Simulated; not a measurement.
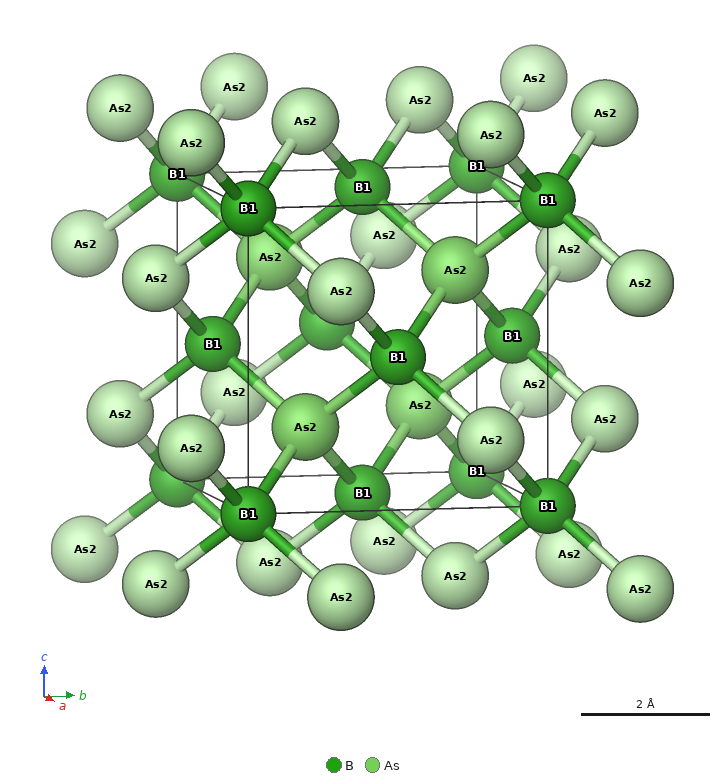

Fig. 1: The structure (ball-and-stick view of the cell 4 times as large as that of the calculation, set on its symmetry axes, seen slightly off an axis; neighbours outside the cell are drawn fainter; atoms are numbered from 1 in the order of the input). Near neighbours in the crystal (not all of them lie inside the picture): B has 4 As at 2.08 Å; As has 4 B at 2.08 Å.

**What a change does: band-structure calculation on BAs**

System: BAs (F-43m, 2 atoms in the cell).
Method of the first run: DFT PBE, scalar-relativistic, plane waves, PAW, no spin polarisation.

The structure derives from an entry of the Crystallography Open Database. Text and figures count atoms from 1; the logs count them from 0 in places.

### Input file, the first run
```yaml
crystal:
  lattice:
    - [0.0, 2.404411167, 2.404411167]
    - [2.404411167, 0.0, 2.404411167]
    - [2.404411167, 2.404411167, 0.0]
  atoms:
    - { symbol: B, position: [0.0, 0.0, 0.0] }
    - { symbol: As, position: [0.25, 0.25, 0.25] }
basis:
  ecutwfc: 420
kpoints:
  mp_grid: { grid: [10, 10, 10] }
  band_path:
    path:
      - [[0.0, 0.0, 0.0], [-0.5, -0.5, 0.0], [-0.375, -0.375, 0.25]]
      - [[-0.375, 0.0, 0.375], [0.0, 0.0, 0.0], [0.0, 0.0, 0.5], [-0.5, -0.25, 0.25], [-0.5, -0.5, 0.0]]
    npoints: 14
hamiltonian:
  xc: pbe
scf:
  occupations: { method: gaussian, width: 0.02 }
  n_extra_bands: 6
output:
  forces: true
  stress: true
  eigenvalues: true
  populations: true
  dos: { projected: true, de: 0.02, nscf_kmesh: { grid: [15, 15, 15] } }
  bader: true
  write_density: true
  write_potential: true
  elf: true
  volumetric_format: npy
```

Launched with:
```bash
dft run input.yaml --threads 1 --pin off --max-ram 2560MiB --backend cpu --events-out ev --progress --plain --runs-dir out
```

Hardware: 1 thread of Intel Xeon @ 2.70GHz, 189 GiB of memory available, shared host.

### Output, shortened to warnings, some set-up lines, iterations and results (the first run)
```
Basis set: ecut = 420 eV, 537 PW (Γ), exchange–correlation on 48×48×48 points (8 copies of the dense FFT grid, shifted against one another)
Symmetry: 24 space group operations
k-points: 47 of 1000 (time reversal used)
Initial density: superposition of atomic densities (neutral atoms: chi_scale 0, normalization atom), corrected by the library's trained network
[...]
SCF iter   1: F=—  HF=-5012.104882 eV  |F-HF|=—  |Δ(HF+E_count)|=         —  Δρ=7.50e-4  dr2=8.56e-5  ethr=1.77e-3  ⟨swp⟩=6.0  Hψ=3811  notcnv=0
SCF iter   2: F=—  HF=-5012.104959 eV  |F-HF|=—  |Δ(HF+E_count)|=   7.64e-5  Δρ=4.63e-4  dr2=4.31e-5  ethr=4.76e-7  ⟨swp⟩=2.8  Hψ=1680  notcnv=0  defer=39
SCF iter   3: F=—  HF=-5012.104967 eV  |F-HF|=—  |Δ(HF+E_count)|=   8.62e-6  Δρ=2.75e-4  dr2=6.59e-6  ethr=2.39e-7  ⟨swp⟩=2.9  Hψ=1066  notcnv=0  defer=39
SCF iter   4: F=—  HF=-5012.104997 eV  |F-HF|=—  |Δ(HF+E_count)|=   2.97e-5  Δρ=8.74e-5  dr2=2.74e-6  ethr=3.66e-8  ⟨swp⟩=2.0  Hψ=1052  notcnv=0  defer=39
SCF iter   5: F=—  HF=-5012.104996 eV  |F-HF|=—  |Δ(HF+E_count)|=   1.15e-6  Δρ=3.70e-5  dr2=4.51e-7  ethr=1.52e-8  ⟨swp⟩=2.0  Hψ=1048  notcnv=0  defer=39
SCF iter   6: F=-5012.104996 eV  HF=-5012.104996 eV  |F-HF|=7.44e-8  |Δ(HF+E_count)|=   1.48e-7  Δρ=1.47e-5  dr2=6.48e-8  ethr=5.56e-10  ⟨swp⟩=8.3  Hψ=4089  notcnv=0
SCF 1 converged in 6 iterations: F = -5012.104996 eV  dr2 = 6.48e-8
NSCF: frozen V_eff on 86 k-points
NSCF: frozen V_eff on 120 k-points
SCF converged after 6 iterations
Free energy (F): -5012.104996 eV
Harris-Foulkes:  -5012.104996 eV  (|F-HF|=7.44e-8)
Internal energy: -5012.104996 eV  (E = F + TS)
E sigma→0 (E₀):  -5012.104996 eV
Fermi energy:    11.412380 eV
--- Per-component energies (eV) ---
  E_band       = -215.052987
  E_kinetic    = 151.210046
  E_local      = -1711.364163  (includes V_loc(G=0)·N_el)
  E_nonlocal   = -657.830707
  E_hartree    = 946.623495
  E_xc         = -111.112849
  E_vxc        = -117.242388  (∫ρ·V_xc dr)
  E_paw        = -1915.276125  (= ΣΔE_a)
  E_vpaw       = 226.935819  (= ΣTr[D̂ρ^β])
  E_aug_tail   = 0.000006  (compensation charges beyond the density's cutoff)
  E_ewald      = -1714.354698
  E_smearing   = -0.000000  (= −TS)
  E_closure    = -0.000000  (closes the sum)
  Σ components = -5012.104996   (vs F -5012.104996, Δ=0.00e0)
--- Forces (eV/Å), atoms counted from 1 ---
  atom   1  B      0.00000000    -0.00000000    -0.00000000
  atom   2  As     0.00000000    -0.00000000     0.00000000
  max |Σ_I F_I| component: 5.18e-16 eV/Å
--- Stress (GPa, compression-positive) ---
        0.039368       0.000000      -0.000000
       -0.000000       0.039368       0.000000
       -0.000000       0.000000       0.039368
  P = ⅓ Tr σ = 0.0394 GPa (0.394 kbar)
--- Löwdin populations: 2 sites ---
  site symbol       q [e]
     0      B      3.5811
     1     As     14.3813
  spilling = 0.002094 (of n_electrons = 18.000000)
--- Bader charges: 2 sites ---
  site symbol  charge [e]  shift [e]
     0      B      0.1238     0.0142
     1     As     -0.1238     0.0142
  estimated error of the sums over rays = 3.6e-4 e
```

The second run used a changed input.

### The two runs side by side

```tsv
quantity	the first run	the second run
outcome	converged	converged
free energy per atom (eV)	−2506.0525	−2461.7507
gap on the mesh (eV)	1.20	1.15
pressure (GPa)	0.04	−6.42
largest force (eV/Å)	0.000	0.000
SCF iterations	6	6
irreducible k-points	47	47
plane waves at Γ	537	537
wall time (shared host)	33 s	40 s
```

What was changed in the input?

The change (lines with − go, lines with + come):
```diff
-  xc: pbe
+  xc: lda
```

The total energies belong to different methods, so their difference says nothing on which is more stable or more accurate. The gap on the mesh goes from 1.20 to 1.15 eV. The pressure goes from 0.04 to −6.42 GPa. The functional changes from PBE to LDA. Along LDA, PBEsol, PBE and RPBE the binding weakens and the preferred volume grows, so the same cell is under more pressure with the later ones. The number of SCF iterations is the same.

### Output, shortened to warnings, some set-up lines, iterations and results (the second run)
```
Basis set: ecut = 420 eV, 537 PW (Γ)
Symmetry: 24 space group operations
k-points: 47 of 1000 (time reversal used)
Initial density: superposition of atomic densities (neutral atoms: chi_scale 0, normalization atom), corrected by the library's trained network
[...]
SCF iter   1: F=—  HF=-4923.506077 eV  |F-HF|=—  |Δ(HF+E_count)|=         —  Δρ=7.10e-3  dr2=1.44e-2  ethr=1.77e-3  ⟨swp⟩=6.0  Hψ=3794  notcnv=0
SCF iter   2: F=—  HF=-4923.501787 eV  |F-HF|=—  |Δ(HF+E_count)|=   4.29e-3  Δρ=2.19e-3  dr2=8.62e-4  ethr=8.01e-5  ⟨swp⟩=2.0  Hψ=1288  notcnv=0  defer=76
SCF iter   3: F=—  HF=-4923.501423 eV  |F-HF|=—  |Δ(HF+E_count)|=   3.64e-4  Δρ=1.06e-3  dr2=1.31e-4  ethr=4.79e-6  ⟨swp⟩=2.0  Hψ=1258  notcnv=0  defer=76
SCF iter   4: F=—  HF=-4923.501399 eV  |F-HF|=—  |Δ(HF+E_count)|=   2.36e-5  Δρ=3.39e-4  dr2=1.27e-5  ethr=7.30e-7  ⟨swp⟩=1.0  Hψ=629  notcnv=0  defer=76
SCF iter   5: F=—  HF=-4923.501397 eV  |F-HF|=—  |Δ(HF+E_count)|=   1.67e-6  Δρ=4.45e-5  dr2=2.51e-7  ethr=7.03e-8  ⟨swp⟩=2.0  Hψ=1031  notcnv=0  defer=76
SCF iter   6: F=-4923.501397 eV  HF=-4923.501397 eV  |F-HF|=4.46e-11  |Δ(HF+E_count)|=   8.88e-9  Δρ=3.24e-6  dr2=1.26e-9  ethr=5.56e-10  ⟨swp⟩=10.2  Hψ=3733  notcnv=0
SCF 1 converged in 6 iterations: F = -4923.501397 eV  dr2 = 1.26e-9
NSCF: frozen V_eff on 86 k-points
NSCF: frozen V_eff on 120 k-points
SCF converged after 6 iterations
Free energy (F): -4923.501397 eV
Harris-Foulkes:  -4923.501397 eV  (|F-HF|=4.46e-11)
Internal energy: -4923.501397 eV  (E = F + TS)
E sigma→0 (E₀):  -4923.501397 eV
Fermi energy:    11.099850 eV
--- Per-component energies (eV) ---
  E_band       = -220.982717
  E_kinetic    = 151.736351
  E_local      = -1720.473601  (includes V_loc(G=0)·N_el)
  E_nonlocal   = -652.043218
  E_hartree    = 948.029834
  E_xc         = -110.737494
  E_vxc        = -117.477554  (∫ρ·V_xc dr)
  E_paw        = -1827.779642  (= ΣΔE_a)
  E_vpaw       = 221.214937  (= ΣTr[D̂ρ^β])
  E_aug_tail   = 0.000007  (compensation charges beyond the density's cutoff)
  E_ewald      = -1714.354698
  E_core_change = 2.121064  (= ΣΔE_core)
  E_smearing   = -0.000000  (= −TS)
  E_closure    = -0.000000  (closes the sum)
  Σ components = -4923.501397   (vs F -4923.501397, Δ=0.00e0)
--- Forces (eV/Å), atoms counted from 1 ---
  atom   1  B      0.00000000     0.00000000    -0.00000000
  atom   2  As     0.00000000    -0.00000000     0.00000000
  max |Σ_I F_I| component: 4.45e-16 eV/Å
--- Stress (GPa, compression-positive) ---
       -6.424546      -0.000000      -0.000000
        0.000000      -6.424546       0.000000
       -0.000000       0.000000      -6.424546
  P = ⅓ Tr σ = -6.4245 GPa (-64.245 kbar)
--- Löwdin populations: 2 sites ---
  site symbol       q [e]
     0      B      3.5513
     1     As     14.4122
  spilling = 0.002028 (of n_electrons = 18.000000)
--- Bader charges: 2 sites ---
  site symbol  charge [e]  shift [e]
     0      B      0.1541     0.0129
     1     As     -0.1541     0.0129
  estimated error of the sums over rays = 3.8e-4 e
```

For the second run: The cell is under a tension of 6.4 GPa at this level, so it is not at its volume of zero pressure.
